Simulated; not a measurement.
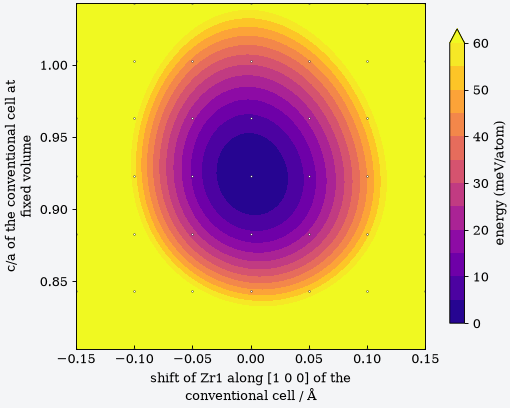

Zr3O (P6_322, No. 182; 8 atoms in the cell). The energy is mapped over a free internal coordinate and the cell. Coordinates scanned: (1) shift of Zr1 along [1 0 0] of the conventional cell, Cartesian (1 0 0), its symmetry partners moved as symmetry demands (measured in the relaxed cell); (2) c/a of the conventional cell at fixed volume. Nothing is relaxed (all other coordinates fixed). The grid has 7 × 7 points. Points are written as (first, second). Energies are in meV/atom, from the lowest grid point. Computed with DFT PBE, scalar-relativistic, plane waves, PAW. Settings: cutoff 520 eV, k-mesh 9×9×8 in the order of the run's cell vectors, gaussian smearing 0.15 eV, no spin polarisation.

In the figure: filled contours, dots at the grid points, one colour for all values above the top of the scale. Between grid points the surface is interpolated.

> Where is the minimum, and how stiff is the well along each coordinate?

The interpolated minimum is at the first coordinate ≈ 0.000 Å, the second coordinate ≈ 0.923. The curvatures there are about 83 eV/Å² and 97.1 eV, with a cross term of about 7 eV/Å (per cell of 8 atoms). Round the minimum the two coordinates are weakly coupled (coupling 0.08 in units of the two stiffnesses).

PAW datasets: the set soft_1.

The run behind this (8 atoms in its input) needed 13 min of wall time on 4 threads of Arm Neoverse V1. Launch command: `dft run input.yaml --threads 4 --pin off --max-ram 8192MiB --backend cpu --events-out ev --progress --plain --runs-dir out`. The host was shared with other jobs. The program was a development build.
